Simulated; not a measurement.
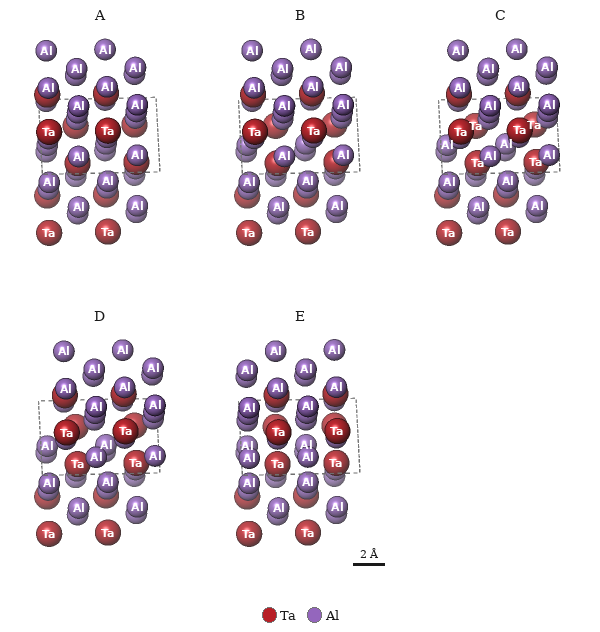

Frames of a one-coordinate scan of crystalline TaAl3 (I4/mmm). The picture is a spheres-only view of the layers on both sides of the dashed plane, seen obliquely from above.

Method: DFT PBE, scalar-relativistic, plane waves, PAW. Settings: plane-wave cutoff 420 eV; k-point mesh 12 × 12 × 3; occupations gaussian; smearing width 0.15 eV; no spin polarisation. Energies (free energies at the smearing named) are counted from the relaxed crystal.

Q: What is being scanned?

A: The crystal above a cut along the (0 0 1) plane of the conventional cell (between a plane of Al/Ta below and one of Al above, 2.14 Å apart) is slid rigidly by fractions of an in-plane lattice vector 3.86 Å long (a generalised stacking fault). In the frames the slip is 0.00 (A), 0.10 (B), 0.20 (C), 0.30 (D), 0.50 (E). One cut stands in each cell, which starts 17.1 Å high; nothing is relaxed, and the dashed outline marks the cut. Their energies are 0 mJ/m², 317 mJ/m², 1294 mJ/m², 2848 mJ/m², 5138 mJ/m².

Time and hardware: 6 of the runs behind this (PBE single point; inputs of 16 atoms) took 35 s to 2.2 min of wall time each (median 92 s), on 2 threads of Arm Neoverse V1. The hosts were shared, and the program was a development build.
